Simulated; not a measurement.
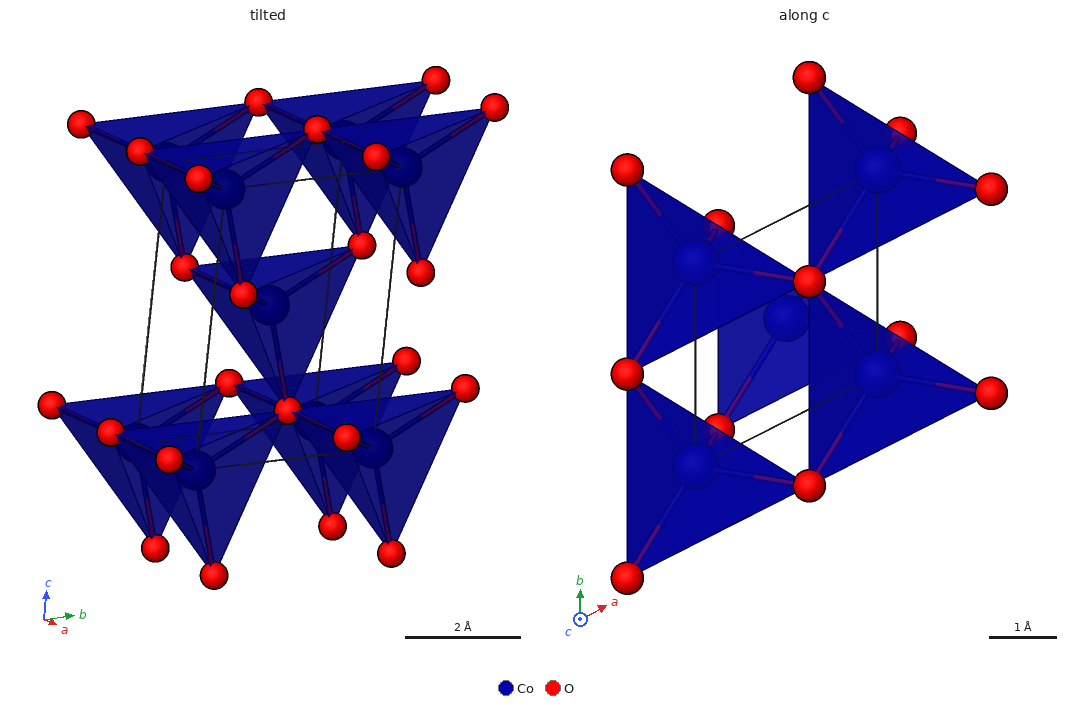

The crystal in a polyhedral representation, seen slightly off an axis and along the c axis. The unit cell is outlined; an atom on or near a face, edge or corner is repeated at each equivalent position. A few atoms beyond the faces are included. Cell: a = 3.20 Å, b = 3.20 Å, c = 5.46 Å, α = 72.92°, β = 72.92°, γ = 60.00°.

The structure comes from a structure listed in the Materials Project. Earlier steps of the study, as a rule a relaxation of our own, may have changed the cell and positions, so they can lie some per cent off the listed ones. The program was used for an electronic-structure calculation on it.

**In words:**

The formula is CoO. Strictly the space group is R3m (No. 160, within 0.01 Å). It is a distorted form of a face-centred cubic structure, space group F-43m (No. 216) within 0.25 Å: zinc blende (sphalerite type). The cell comprises 2 formula units: 2 Co, 2 O. The polyhedra are CoO4 tetrahedra; they share corners. Each Co atom is coordinated by four O in a tetrahedral arrangement at about 1.9 to 2.0 Å. The coordination shell of O holds four Co in a tetrahedral arrangement at about 1.9 to 2.0 Å. The bonds build a three-dimensional framework.

Computational set-up: DFT PBEsol, scalar-relativistic, plane waves, PAW, a cutoff energy of 420 eV, k-points about 0.13 Å⁻¹ apart, Gaussian smearing of 0.1 eV, collinear spins.

**Which atoms carry magnetic moments in this run, and how do they order?**

The state reached is antiferromagnetic. Sizes: Co 2.0 μB; net moment 0.0 μB in the run's cell of 4 atoms.

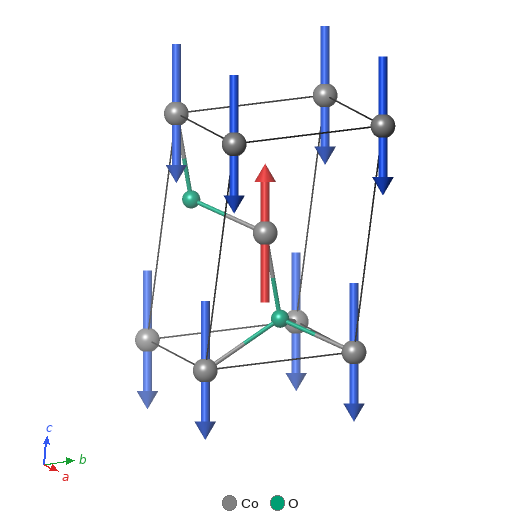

Site moments above 0.25 μB as arrows, small induced ones on non-metal atoms left out (red along the largest or up, blue against, purple across). The run's cell of 4 atoms is drawn in a reduced setting, so axes and origin can differ from the first picture.

**Does it come out as a metal, or with a gap?**

No gap: in this calculation bands cross the Fermi level.

**Does this geometry sit at a stationary point of the energy?**

No. The largest force is 0.11 eV/Å. The pressure is -9.8 GPa, so the cell would contract.

The PBEsol single point behind this (4 atoms in its input) took 5 min of wall time on one thread of Arm Neoverse V2, with a peak memory of 1.5 GiB. Command: `dft run input.yaml --threads 1 --pin off --max-ram 2560MiB --backend cpu --events-out ev --progress --plain --runs-dir out`. The host was shared, and the program was a development build.
